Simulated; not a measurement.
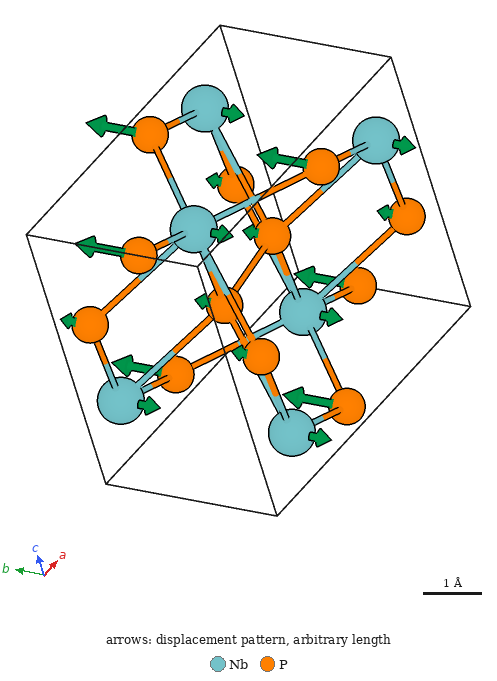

Phonons of crystalline NbP2, space group C2/m (No. 12), at the zone centre. The optical levels lie at 163, 198, 220, 233, 252, 259, 268, 301, 303, 320, 354, 374, 390, 408, 432 cm⁻¹. One mode is drawn. The green arrows give the relative displacements of the atoms. Style: ball-and-stick. Shown: the conventional cell (2 times the calculation's cell), from a free direction. Lengths and directions refer to the drawn axes.

Computed with DFT PBEsol, scalar-relativistic, plane waves, PAW. (plane-wave cutoff 420 eV; k-point mesh 12 × 12 × 6; occupations fermi dirac; smearing width 0.15 eV; no spin polarisation)

The frequencies depend somewhat on the k-mesh and the smearing.

To which level does it belong?

The level at 320 cm⁻¹. This is the A_u mode, optical level 10 of 15, counted from below, infrared-active by symmetry. All motion is along b; the kinetic energy is shared as P 65 %, Nb 35 %. In this calculation the crystal has no gap, so free carriers would screen its infrared response.

Run time: the PBEsol phonon run behind this took 2.4 min (wall time) on 4 threads of Intel Xeon Platinum 8375C (Ice Lake), with a peak memory of 2.4 GiB. Launch command: `dft run input.yaml --threads 4 --pin off --max-ram 12288MiB --backend cpu --events-out ev --progress --plain --runs-dir out`. The host was shared, and the program was a development build.
